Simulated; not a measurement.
System: vacancy (removed Mo) in Te₂Mo.

Starting cell:
```xyz
6
Lattice="3.4970 0.0000 0.0000 -1.7485 3.0285 0.0000 0.0000 0.0000 13.7022" Properties=species:S:1:pos:R:3 pbc="T T T"
Te    0.0000    2.0190    1.6086
Te    1.7485    1.0095    8.4597
Te    1.7485    1.0095   12.0936
Te    0.0000    2.0190    5.2425
Mo    0.0000    2.0190   10.2767
Mo    1.7485    1.0095    3.4255
```

Calculation: charge states of a point defect in a periodic supercell, each relaxed, energies over the elements' standard states with the Fermi level at the host's valence band top, point-charge and potential alignment terms added, no band filling term, levels over that top; plane waves with PAW datasets; energies extrapolated to zero smearing. Level: PBE with D3(BJ), allowed.

| setting | value |
| --- | --- |
| host atoms in supercell | 42 |
| wave cutoff | 420 eV |
| k mesh | 2×2×2 |
| occupations | Gaussian |
| smearing width | 0.01 eV |
| k shift | (0, 0, 0) (mesh steps) |
| start displacement | 0 Å |
| defect kind | vacancy |
| removed element | Mo |
| added element | none |
| defect place | (0.3333, 0.6667, 0.75) (fraction of the host cell vector) |
| host gap | 0.595 eV |
| static dielectric xx yy zz | (22.47, 22.47, 13.21) |

Predict the formation energy of each charge state against the Fermi level.

Of the charges run, 0 is the lowest at every Fermi level in the gap, so no transition level between them lies inside it. Of the charges run, the lowest is 0 at the valence band top, 0 at mid-gap and 0 at the conduction band bottom, 0.59 eV higher. With the Fermi level at mid-gap the formation energy is 3.1 eV against the elements' standard states.

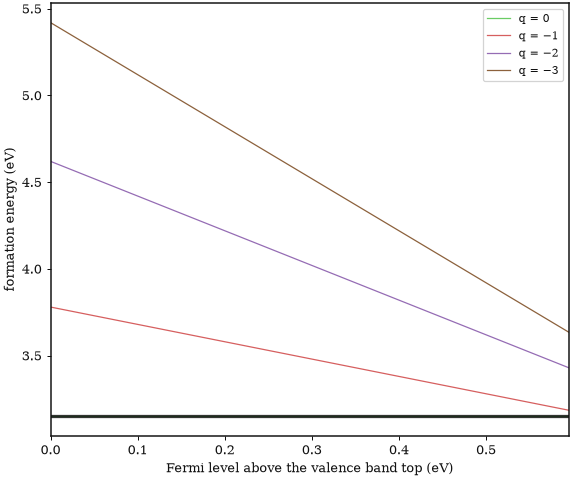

The thick line follows the lowest charge state; the axis spans the host's computed gap.

Caveats: a crossing between the sampled k points may be missed; charged cell in a neutralising background; coarse k mesh; fractional moment from partly filled bands; narrow smearing for a metal; no spin polarisation, a magnetic state may lie lower; small supercell; starting moments lost; symmetry that the supercell leaves at the site kept.

Wall-clock times: PBE+D3(BJ) single point (42 atoms), 14 s; PBE+D3(BJ) relaxation (4 runs, 41 atoms), 1.7 to 5.4 min each. They ran on 4 threads of Intel Xeon 6975P-C (Granite Rapids). Launch command: `dft run input.yaml --threads 4 --pin off --max-ram 10240MiB --backend cpu --events-out ev --progress --plain --runs-dir out`. The times give a sense of scale, and aren't a controlled comparison. The machines were shared, so the times are rough. The program was a development build.
